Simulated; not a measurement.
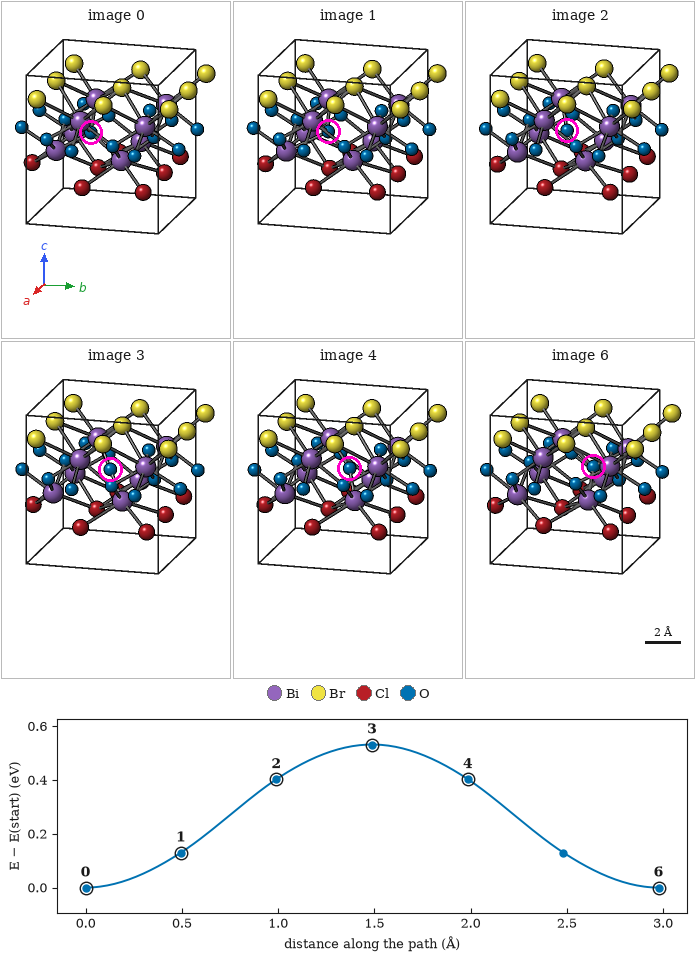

A search for the minimum-energy path of a defect cell of composition Bi₈Br₄Cl₄O₇ (cell charge +2) with an O vacancy (23 atoms in the cell) by the nudged elastic band. Images are numbered from 0 (start) to 6 (end). Style: ball-and-stick. Shown: the simulation cell (origin moved), slightly off an axis. The moving atom is ringed, with any periodic copies. Bonds to atoms that aren't drawn are left out.

All numbers below come from an electronic-structure code, DFT PBE, scalar-relativistic, plane waves, PAW. Settings: plane-wave cutoff 420 eV; k-point mesh 4 × 4 × 4; Gaussian smearing 0.05 eV; 5 movable images; climbing image from the first iteration; force threshold 0.05 eV/Å; iteration limit 60.

Question: Describe the mechanism and the energy profile.

Answer: It is a vacancy jump: a nearby atom moves into the empty site and leaves its own site empty. An O atom travels furthest, 2.53 Å from end to end, along [−1 1 0], on a straight line. At the highest image its nearest neighbour (Bi) is 2.08 Å away, against 2.38 Å at the start, and the surrounding atoms stand up to 0.22 Å off the mean of their end positions. The barrier is about 0.53 eV in both directions, with image 3 at the top; the ends have the same energy. The band converged in 9 iterations, with a climbing image at the top.

Limits of the set-up: the periodic images lie only 7.9 Å apart, so the values are limited by the cell's size; the cell is charged, on a uniform background, and energies carry no finite-size correction.

The run took of the order of 80 core-minutes on a shared host.
